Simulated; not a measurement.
System: antifluorite-type K2Se, space group Fm-3m (No. 225), 3 atoms in the primitive cell. The cell is scaled uniformly. LDA, all-electron LAPW, no spin polarisation, no spin-orbit coupling, 6×6×6 k mesh, Fermi-Dirac smearing of 0.03 eV.

At 37.69 Å³/atom the lowest conduction level lies 1.90 eV (Γ) above the valence top at X.

How does this level move from 35.43 Å³/atom to 39.95 Å³/atom?

Answer. Γ falls by 0.24 eV. A straight line against ln V has a slope of −2.0 eV at Γ.

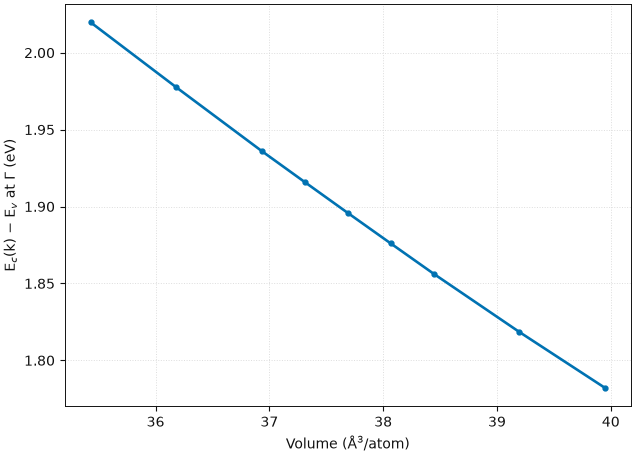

Lowest conduction level at Γ, counted from the valence-band top at X.

| volume | Γ (eV) | pressure (GPa) |
| --- | --- | --- |
| 35.43 Å³/atom | 2.02 | −0.5 |
| 36.18 Å³/atom | 1.98 | −0.9 |
| 36.94 Å³/atom | 1.94 | −1.2 |
| 37.31 Å³/atom | 1.92 | −1.3 |
| 37.69 Å³/atom | 1.90 | −1.5 |
| 38.07 Å³/atom | 1.88 | −1.6 |
| 38.44 Å³/atom | 1.86 | −1.7 |
| 39.20 Å³/atom | 1.82 | −2.0 |
| 39.95 Å³/atom | 1.78 | −2.2 |

Spin-orbit coupling is left out, which matters for Se. LDA, GGA and most meta-GGA functionals understate gaps.

Timing: 9 timed runs behind this (inputs of 3 atoms) needed 8.3 to 20 s of wall time each (median 8.8 s), on one thread of Arm Neoverse V1 or Arm Neoverse V2. Launch command: `dft run input.yaml --threads 1 --pin off --max-ram 4096MiB --backend cpu --events-out ev --progress --plain --runs-dir out`. The hosts were shared, and the program was a development build.
